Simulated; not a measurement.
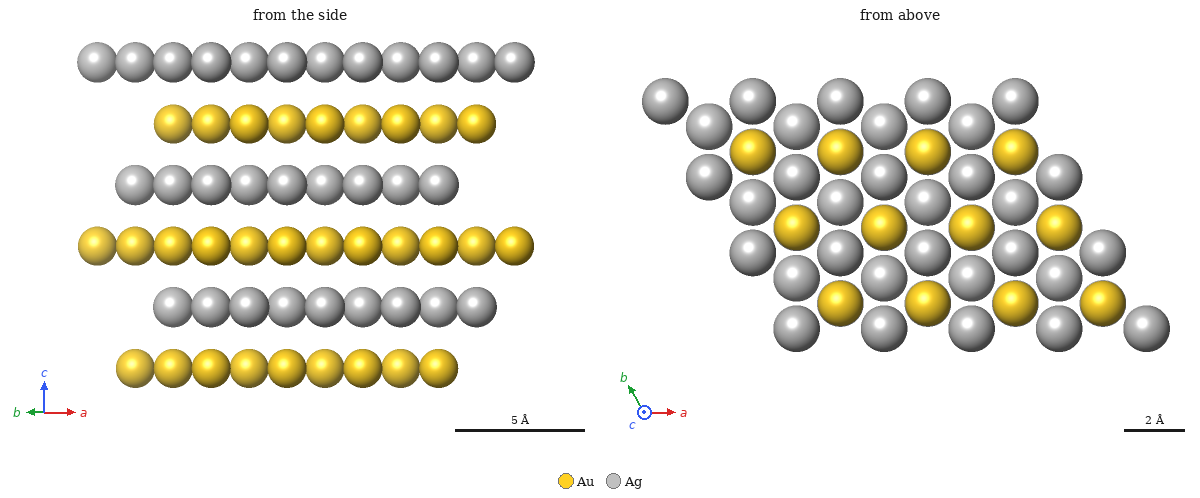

A spheres-only picture of a periodic slab, seen from the side and from above. The surface normal points up in side views; the vacuum is left out. 4×3 cells are drawn in the plane, with atoms at the edges repeated.

The cell holds 3 Ag, 3 Au. The slab was cut from bulk AgAu (R-3m).

Are the two faces alike, and what ends them?

Answer. The top face ends in Ag, the bottom face in Au. The faces differ, so the slab can carry a dipole.

Read the thickness off the scale bar.

Answer. About 12 Å from the lowest to the highest atom.

Give the sequence of planes from the top.

Answer. Six planes: Ag / Au / Ag / Au / Ag / Au.

On which plane does the slab lie?

Answer. (0 0 1).

All computed values are from DFT PBE, scalar-relativistic, plane waves, PAW. Settings: an energy cutoff of 420 eV, k-grid 12×12×1, Gaussian smearing of 0.1 eV, no spin polarisation.

State the work functions.

Answer. 4.51 eV at the top and 4.92 eV at the bottom.

It goes back to a structure listed in the Materials Project, from which, or from its relaxed cell, a slab was cut. The atoms were relaxed in a fixed cell with DFT PBE, scalar-relativistic, plane waves, PAW.

Cost: the PBE relaxation behind this (6 atoms in its input) took 43 s of wall time on 2 threads of Arm Neoverse V2, with a peak memory of 0.58 GiB. Command: `dft run input.yaml --threads 2 --pin off --max-ram 5632MiB --backend cpu --events-out ev --progress --plain --runs-dir out`. The host was shared with other jobs. The program was a development build.
